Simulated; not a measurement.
**Run report: GaAs, geometry relaxation (part 1 of 2)**

System: GaAs (F-43m, 2 atoms in the cell).
Method: DFT, PBEsol, plane waves, PAW, no spin polarisation.

The structure derives from an entry of the Crystallography Open Database. Some settings of this run were made unusual or wrong on purpose. Figures and captions count atoms from 1; the log counts them from 0 in places.

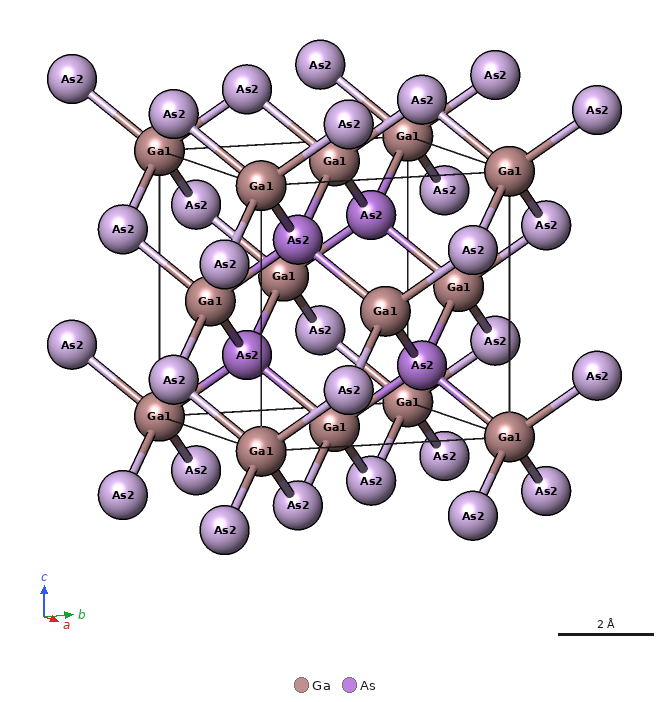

The input geometry (ball-and-stick view of the cell 4 times as large as that of the calculation, set on its symmetry axes, seen slightly off an axis; neighbours outside the cell are drawn fainter; atoms are numbered from 1 in the order of the input).

## Input
```yaml
crystal:
  lattice:
    - [0.0, 2.82685, 2.82685]
    - [2.82685, 0.0, 2.82685]
    - [2.82685, 2.82685, 0.0]
  atoms:
    - { symbol: Ga, position: [0.0, 0.0, 0.0] }
    - { symbol: As, position: [0.75, 0.75, 0.75] }
basis:
  ecutwfc: 420
kpoints:
  mp_grid: { grid: [1, 1, 1] }
hamiltonian:
  xc: pbesol
scf:
  occupations: { method: gaussian, width: 0.02 }
  max_iter: 100
output:
  forces: true
  eigenvalues: true
  stress: true
relax:
  adjacent_minimum: "off"
  f_tol: 0.005
  max_steps: 80
  cell: { stress_tol: 0.05 }
```

Launch command:
```bash
dft run input.yaml --threads 1 --pin off --max-ram 2560MiB --backend cpu --events-out ev --progress --plain --runs-dir out
```

## Output
```
The last accepted step is kept in [file] (removed where the run ends without a failure and the disk answers)
Engine: dft, x86_64-unknown-linux-gnu
Pseudopotentials: kind: paw
Pseudopotential: Ga, paw, valence charge 13, recommended cutoff 420 eV (normal), Ga.paw
Pseudopotential: As, paw, valence charge 15, recommended cutoff 420 eV (normal), As.paw
Functional definition: PBEsol
  exchange = pbesol_x
  correlation = pbesol_c
Crystal: 2 atoms, lattice volume = 45.179 Å³
Basis set: ecut = 420 eV, 893 PW (Γ), exchange–correlation on 54×54×54 points (8 copies of the dense FFT grid, shifted against one another)
Bands: 18, of which v1, the nominal top of the filled ones, is band 14 counted from 1 (13 counted from 0)
Symmetry: 24 space group operations
Space group: F-43m (ITA 216), of the structure as read, at distance tolerance 3.6e-5 Å
k-points: 1
Non-local potential: Ga, projectors of the file, l = 0: 2, l = 1: 2, l = 2: 3, l = 3: 1
Non-local potential: As, projectors of the file, l = 0: 2, l = 1: 2, l = 2: 3, l = 3: 1
PAW form: soft (Blöchl's): semilocal exchange-correlation on the pseudo side does not see the compensation charge
PAW frozen core: Ga, regenerated for the run's functional, and the local potential with it (the file was generated under x = pbe(κ = 0.804, μ = 0.2195149727645171), c = pbe(β = 0.06672455060314922))
PAW frozen core: As, regenerated for the run's functional, and the local potential with it (the file was generated under x = pbe(κ = 0.804, μ = 0.2195149727645171), c = pbe(β = 0.06672455060314922))
PAW one-centre angular grid: Ga, 590 points (default); XC on 64 Gauss nodes
PAW one-centre angular grid: As, 590 points (default); XC on 64 Gauss nodes
Initial density: superposition of atomic densities (neutral atoms: chi_scale 0, normalization atom), corrected by the library's trained network
Initial wavefunctions: pseudopotential atomic-orbital guess
Functional: x = pbesol(κ = 0.804, μ = 0.12345679012345678), c = pbesol(β = 0.046)
SCF iter   1: F=—  HF=-8539.799939 eV  |F-HF|=—  |Δ(HF+E_count)|=         —  Δρ=7.64e-2  dr2=3.61e0  ethr=1.77e-3  ⟨swp⟩=6.0  Hψ=76  notcnv=0
preconditioner: auto → none  [insulator: Δε(μ)=0.429 eV  Ē_g=12.464 eV  σ=0.020 eV  W_gap=1.00  n_scr=14 (ndim 8)  ℏωp=23.4 eV  f_vac=0.086  D(μ)=0.00/eV (n_scr^D=0)  ε∞_Penn≈4.5]
SCF iter   2: F=—  HF=-8538.965652 eV  |F-HF|=—  |Δ(HF+E_count)|=   8.34e-1  Δρ=2.92e-2  dr2=6.15e-1  ethr=1.77e-3  ⟨swp⟩=3.0  Hψ=48  notcnv=0
preconditioner: auto → LDOS  [insulator: Δε(μ)=0.032 eV  Ē_g=13.020 eV  σ=0.020 eV  W_gap=0.72  n_scr=14 (ndim 8)  ℏωp=23.4 eV  f_vac=0.150  D(μ)=97.55/eV (n_scr^D=5960)  ε∞_Penn≈4.2  β→1.0]
SCF iter   3: F=—  HF=-8538.809728 eV  |F-HF|=—  |Δ(HF+E_count)|=   1.56e-1  Δρ=1.63e-2  dr2=1.04e-1  ethr=1.77e-3  ⟨swp⟩=2.0  Hψ=33  notcnv=0
SCF iter   4: F=—  HF=-8538.838090 eV  |F-HF|=—  |Δ(HF+E_count)|=   2.84e-2  Δρ=7.71e-3  dr2=1.54e-2  ethr=3.73e-4  ⟨swp⟩=2.0  Hψ=31  notcnv=0
SCF iter   5: F=—  HF=-8538.823081 eV  |F-HF|=—  |Δ(HF+E_count)|=   1.50e-2  Δρ=2.78e-3  dr2=1.46e-3  ethr=5.49e-5  ⟨swp⟩=2.0  Hψ=31  notcnv=0
SCF iter   6: F=—  HF=-8538.823515 eV  |F-HF|=—  |Δ(HF+E_count)|=   4.34e-4  Δρ=8.07e-4  dr2=1.24e-4  ethr=5.22e-6  ⟨swp⟩=2.0  Hψ=26  notcnv=0
SCF iter   7: F=—  HF=-8538.823700 eV  |F-HF|=—  |Δ(HF+E_count)|=   1.85e-4  Δρ=1.63e-4  dr2=1.00e-5  ethr=4.42e-7  ⟨swp⟩=3.0  Hψ=28  notcnv=0
SCF iter   8: F=—  HF=-8538.823712 eV  |F-HF|=—  |Δ(HF+E_count)|=   1.25e-5  Δρ=8.20e-5  dr2=2.06e-6  ethr=3.59e-8  ⟨swp⟩=2.0  Hψ=29  notcnv=0
SCF iter   9: F=-8538.823713 eV  HF=-8538.823713 eV  |F-HF|=1.55e-8  |Δ(HF+E_count)|=   3.49e-7  Δρ=1.69e-5  dr2=8.32e-8  ethr=3.57e-10  ⟨swp⟩=4.0  Hψ=71  notcnv=0
SCF 1 converged in 9 iterations: F = -8538.823713 eV  dr2 = 8.32e-8
  greatest PAW one-centre occupation: 0.999 electrons in one spin orbital (limit 2), on the As atom at site 1 (counted from 0), in its partial waves of l = 2
relax step   1: F+E_penalty+E_count = -8538.82371278 eV  Δ(F+E_penalty+E_count) = +0.000e0 eV  max|allowed force component| = 5.928e-24 eV/Å  Δτ_max = 0.0000 Å  P = +44.737 GPa  Ω = 45.179 Å³  (9 SCF iters, dr2 threshold 1.00e-7 eV, accepted)
Crystal: 2 atoms, lattice volume = 52.114 Å³
Basis set: ecut = 420 eV, 965 PW (Γ), exchange–correlation on 54×54×54 points (8 copies of the dense FFT grid, shifted against one another)
Initial density: handed on by an earlier stage of this run
Initial wavefunctions: those handed on with the density
SCF iter   1: F=—  HF=-8542.321066 eV  |F-HF|=—  |Δ(HF+E_count)|=         —  Δρ=8.16e-2  dr2=2.15e0  ethr=3.10e-3  ⟨swp⟩=6.0  Hψ=87  notcnv=0
preconditioner: auto → LDOS  [insulator: Δε(μ)=2.710 eV  Ē_g=12.089 eV  σ=0.020 eV  W_gap=0.66  n_scr=14 (ndim 8)  ℏωp=21.8 eV  f_vac=0.291  D(μ)=154.26/eV (n_scr^D=7118)  ε∞_Penn≈4.3  β→1.0]
SCF iter   2: F=—  HF=-8542.108743 eV  |F-HF|=—  |Δ(HF+E_count)|=   2.12e-1  Δρ=2.65e-2  dr2=6.22e-1  ethr=3.10e-3  ⟨swp⟩=4.0  Hψ=42  notcnv=0
SCF iter   3: F=—  HF=-8542.127614 eV  |F-HF|=—  |Δ(HF+E_count)|=   1.89e-2  Δρ=2.59e-2  dr2=5.32e-1  ethr=2.22e-3  ⟨swp⟩=2.0  Hψ=36  notcnv=0
SCF iter   4: F=—  HF=-8542.132061 eV  |F-HF|=—  |Δ(HF+E_count)|=   4.45e-3  Δρ=2.46e-2  dr2=5.23e-1  ethr=1.90e-3  ⟨swp⟩=2.0  Hψ=33  notcnv=0
SCF iter   5: F=—  HF=-8542.144618 eV  |F-HF|=—  |Δ(HF+E_count)|=   1.26e-2  Δρ=2.47e-2  dr2=5.04e-1  ethr=1.87e-3  ⟨swp⟩=2.0  Hψ=21  notcnv=0
SCF iter   6: F=—  HF=-8542.131805 eV  |F-HF|=—  |Δ(HF+E_count)|=   1.28e-2  Δρ=2.48e-2  dr2=4.97e-1  ethr=1.80e-3  ⟨swp⟩=1.0  Hψ=18  notcnv=0
SCF iter   7: F=—  HF=-8542.123201 eV  |F-HF|=—  |Δ(HF+E_count)|=   8.60e-3  Δρ=2.47e-2  dr2=4.85e-1  ethr=1.77e-3  ⟨swp⟩=1.0  Hψ=18  notcnv=0
SCF iter   8: F=—  HF=-8542.114533 eV  |F-HF|=—  |Δ(HF+E_count)|=   8.67e-3  Δρ=2.50e-2  dr2=4.48e-1  ethr=1.73e-3  ⟨swp⟩=1.0  Hψ=18  notcnv=0
SCF iter   9: F=—  HF=-8542.125154 eV  |F-HF|=—  |Δ(HF+E_count)|=   1.06e-2  Δρ=2.46e-2  dr2=4.54e-1  ethr=1.60e-3  ⟨swp⟩=1.0  Hψ=18  notcnv=0
SCF iter  10: F=—  HF=-8542.133708 eV  |F-HF|=—  |Δ(HF+E_count)|=   8.55e-3  Δρ=2.34e-2  dr2=4.21e-1  ethr=1.60e-3  ⟨swp⟩=1.0  Hψ=18  notcnv=0
SCF iter  11: F=—  HF=-8542.104642 eV  |F-HF|=—  |Δ(HF+E_count)|=   2.91e-2  Δρ=1.99e-2  dr2=2.93e-1  ethr=1.50e-3  ⟨swp⟩=2.0  Hψ=21  notcnv=0
SCF iter  12: F=—  HF=-8542.066009 eV  |F-HF|=—  |Δ(HF+E_count)|=   3.86e-2  Δρ=1.48e-2  dr2=1.37e-1  ethr=1.05e-3  ⟨swp⟩=2.0  Hψ=29  notcnv=0
SCF iter  13: F=—  HF=-8542.048083 eV  |F-HF|=—  |Δ(HF+E_count)|=   1.79e-2  Δρ=3.32e-3  dr2=3.02e-3  ethr=4.90e-4  ⟨swp⟩=3.0  Hψ=28  notcnv=0
SCF iter  14: F=—  HF=-8542.050995 eV  |F-HF|=—  |Δ(HF+E_count)|=   2.91e-3  Δρ=8.62e-4  dr2=1.54e-4  ethr=1.08e-5  ⟨swp⟩=3.0  Hψ=36  notcnv=0
SCF iter  15: F=—  HF=-8542.051388 eV  |F-HF|=—  |Δ(HF+E_count)|=   3.93e-4  Δρ=3.12e-4  dr2=4.13e-5  ethr=5.49e-7  ⟨swp⟩=2.0  Hψ=36  notcnv=0
SCF iter  16: F=—  HF=-8542.051403 eV  |F-HF|=—  |Δ(HF+E_count)|=   1.42e-5  Δρ=1.32e-4  dr2=9.63e-6  ethr=1.47e-7  ⟨swp⟩=2.0  Hψ=33  notcnv=0
SCF iter  17: F=—  HF=-8542.051410 eV  |F-HF|=—  |Δ(HF+E_count)|=   7.39e-6  Δρ=2.86e-5  dr2=5.81e-7  ethr=3.44e-8  ⟨swp⟩=2.0  Hψ=28  notcnv=0
SCF iter  18: F=-8542.051410 eV  HF=-8542.051410 eV  |F-HF|=2.77e-9  |Δ(HF+E_count)|=   4.68e-7  Δρ=6.47e-6  dr2=2.24e-8  ethr=7.14e-10  ⟨swp⟩=5.0  Hψ=84  notcnv=0
SCF 2 converged in 18 iterations: F = -8542.051410 eV  dr2 = 2.24e-8
relax step   2: F+E_penalty+E_count = -8542.05141042 eV  Δ(F+E_penalty+E_count) = -3.228e0 eV  max|allowed force component| = 5.351e-24 eV/Å  Δτ_max = 0.0000 Å  P = +66.327 GPa  Ω = 52.114 Å³  energy of the carried Pulay correction = -2.672e-3 eV  (18 SCF iters, dr2 threshold 2.00e-7 eV, accepted)
[... from here on the SCF iterations and repeated set-up lines of each step are left out, up to the last step ...]
SCF 3 converged in 14 iterations: F = -8544.616878 eV  dr2 = 4.74e-8
relax step   3: F+E_penalty+E_count = -8544.61687783 eV  Δ(F+E_penalty+E_count) = -2.565e0 eV  max|allowed force component| = 2.628e-25 eV/Å  Δτ_max = 0.0000 Å  P = +43.547 GPa  Ω = 59.724 Å³  energy of the carried Pulay correction = -5.202e-3 eV  (14 SCF iters, dr2 threshold 2.00e-7 eV, accepted)
SCF 4 converged in 13 iterations: F = -8546.427644 eV  dr2 = 5.00e-8
relax step   4: F+E_penalty+E_count = -8546.42764364 eV  Δ(F+E_penalty+E_count) = -1.811e0 eV  max|allowed force component| = 8.789e-25 eV/Å  Δτ_max = 0.0000 Å  P = +27.337 GPa  Ω = 68.042 Å³  energy of the carried Pulay correction = -7.586e-3 eV  (13 SCF iters, dr2 threshold 2.00e-7 eV, accepted)
SCF 5 converged in 13 iterations: F = -8547.589507 eV  dr2 = 1.95e-8
relax step   5: F+E_penalty+E_count = -8547.58950705 eV  Δ(F+E_penalty+E_count) = -1.162e0 eV  max|allowed force component| = 5.790e-24 eV/Å  Δτ_max = 0.0000 Å  P = +14.309 GPa  Ω = 77.098 Å³  energy of the carried Pulay correction = -9.825e-3 eV  (13 SCF iters, dr2 threshold 2.00e-7 eV, accepted)
SCF 6 converged in 13 iterations: F = -8548.076252 eV  dr2 = 8.28e-9
relax step   6: F+E_penalty+E_count = -8548.07625218 eV  Δ(F+E_penalty+E_count) = -4.867e-1 eV  max|allowed force component| = 1.144e-23 eV/Å  Δτ_max = 0.0000 Å  P = +1.681 GPa  Ω = 86.924 Å³  energy of the carried Pulay correction = -1.192e-2 eV  (13 SCF iters, dr2 threshold 2.00e-7 eV, accepted)
SCF 7 converged in 11 iterations: F = -8548.082663 eV  dr2 = 1.32e-8
relax step   7: F+E_penalty+E_count = -8548.08266289 eV  Δ(F+E_penalty+E_count) = -6.411e-3 eV  max|allowed force component| = 8.961e-24 eV/Å  Δτ_max = 0.0000 Å  P = -0.249 GPa  Ω = 88.422 Å³  energy of the carried Pulay correction = -1.222e-2 eV  (11 SCF iters, dr2 threshold 2.00e-7 eV, accepted)
SCF 8 converged in 9 iterations: F = -8548.082851 eV  dr2 = 1.20e-7
relax step   8: F+E_penalty+E_count = -8548.08285097 eV  Δ(F+E_penalty+E_count) = -1.881e-4 eV  max|allowed force component| = 7.169e-24 eV/Å  Δτ_max = 0.0000 Å  P = +0.004 GPa  Ω = 88.226 Å³  energy of the carried Pulay correction = -1.218e-2 eV  (9 SCF iters, dr2 threshold 1.55e-7 eV, accepted)
SCF 9 converged in 15 iterations: F = -8548.766116 eV  dr2 = 1.28e-11
relax step   9: F+E_penalty+E_count = -8548.76611609 eV  Δ(F+E_penalty+E_count) = -6.833e-1 eV  max|allowed force component| = 6.395e-28 eV/Å  Δτ_max = 0.0000 Å  P = +10.885 GPa  Ω = 88.226 Å³  stress off target by 1.09e1 GPa  SCF on the basis re-selected at this cell (its energy is not comparable with the rows above)  (15 SCF iters)
SCF 10 converged in 11 iterations: F = -8549.223828 eV  dr2 = 3.09e-8
relax step  10: F+E_penalty+E_count = -8549.22382830 eV  Δ(F+E_penalty+E_count) = -4.577e-1 eV  max|allowed force component| = 4.825e-25 eV/Å  Δτ_max = 0.0000 Å  P = +7.469 GPa  Ω = 96.325 Å³  energy of the carried Pulay correction = -7.768e-4 eV  (11 SCF iters, dr2 threshold 2.00e-7 eV, accepted)
SCF 11 converged in 11 iterations: F = -8549.632079 eV  dr2 = 9.23e-8
relax step  11: F+E_penalty+E_count = -8549.63207938 eV  Δ(F+E_penalty+E_count) = -4.083e-1 eV  max|allowed force component| = 1.241e-24 eV/Å  Δτ_max = 0.0000 Å  P = +4.326 GPa  Ω = 107.690 Å³  energy of the carried Pulay correction = -2.124e-3 eV  (11 SCF iters, dr2 threshold 2.00e-7 eV, accepted)
SCF 12 converged in 11 iterations: F = -8549.871811 eV  dr2 = 4.31e-8
relax step  12: F+E_penalty+E_count = -8549.87181126 eV  Δ(F+E_penalty+E_count) = -2.397e-1 eV  max|allowed force component| = 2.843e-25 eV/Å  Δτ_max = 0.0000 Å  P = +2.140 GPa  Ω = 119.916 Å³  energy of the carried Pulay correction = -3.862e-3 eV  (11 SCF iters, dr2 threshold 2.00e-7 eV, accepted)
SCF 13 converged in 12 iterations: F = -8549.970758 eV  dr2 = 6.32e-9
relax step  13: F+E_penalty+E_count = -8549.97075755 eV  Δ(F+E_penalty+E_count) = -9.895e-2 eV  max|allowed force component| = 1.255e-25 eV/Å  Δτ_max = 0.0000 Å  P = +0.366 GPa  Ω = 133.033 Å³  energy of the carried Pulay correction = -5.558e-3 eV  (12 SCF iters, dr2 threshold 2.00e-7 eV, accepted)
SCF 14 converged in 10 iterations: F = -8549.973641 eV  dr2 = 4.74e-9
relax step  14: F+E_penalty+E_count = -8549.97364132 eV  Δ(F+E_penalty+E_count) = -2.884e-3 eV  max|allowed force component| = 5.859e-25 eV/Å  Δτ_max = 0.0000 Å  P = -0.027 GPa  Ω = 136.098 Å³  energy of the carried Pulay correction = -5.915e-3 eV  (10 SCF iters, dr2 threshold 2.00e-7 eV, accepted)
SCF 15 converged in 14 iterations: F = -8550.033213 eV  dr2 = 8.64e-12
relax step  15: F+E_penalty+E_count = -8550.03321269 eV  Δ(F+E_penalty+E_count) = -5.957e-2 eV  max|allowed force component| = 1.424e-27 eV/Å  Δτ_max = 0.0000 Å  P = +0.814 GPa  Ω = 136.098 Å³  stress off target by 8.14e-1 GPa  SCF on the basis re-selected at this cell (its energy is not comparable with the rows above)  (14 SCF iters)
SCF 16 converged in 9 iterations: F = -8550.058076 eV  dr2 = 6.81e-8
relax step  16: F+E_penalty+E_count = -8550.05807623 eV  Δ(F+E_penalty+E_count) = -2.486e-2 eV  max|allowed force component| = 7.453e-25 eV/Å  Δτ_max = 0.0000 Å  P = +0.429 GPa  Ω = 142.699 Å³  energy of the carried Pulay correction = -4.014e-4 eV  (9 SCF iters, dr2 threshold 2.00e-7 eV, accepted)
SCF 17 converged in 10 iterations: F = -8550.069783 eV  dr2 = 1.05e-8
relax step  17: F+E_penalty+E_count = -8550.06978252 eV  Δ(F+E_penalty+E_count) = -1.171e-2 eV  max|allowed force component| = 3.296e-25 eV/Å  Δτ_max = 0.0000 Å  P = +0.072 GPa  Ω = 150.835 Å³  energy of the carried Pulay correction = -9.466e-4 eV  (10 SCF iters, dr2 threshold 2.00e-7 eV, accepted)
SCF 18 converged in 10 iterations: F = -8550.070096 eV  dr2 = 5.74e-10
relax step  18: F+E_penalty+E_count = -8550.07009635 eV  Δ(F+E_penalty+E_count) = -3.138e-4 eV  max|allowed force component| = 4.133e-26 eV/Å  Δτ_max = 0.0000 Å  P = +0.008 GPa  Ω = 152.593 Å³  energy of the carried Pulay correction = -1.072e-3 eV  (10 SCF iters, dr2 threshold 1.30e-8 eV, accepted)
Basis set: ecut = 420 eV, 2975 PW (Γ), exchange–correlation on 90×90×90 points (8 copies of the dense FFT grid, shifted against one another)
iter 1 solved again at ethr=3.81e-7 eV; its pass at ethr=3.10e-3 eV (dr2=1.07e-4 eV) is discarded
```
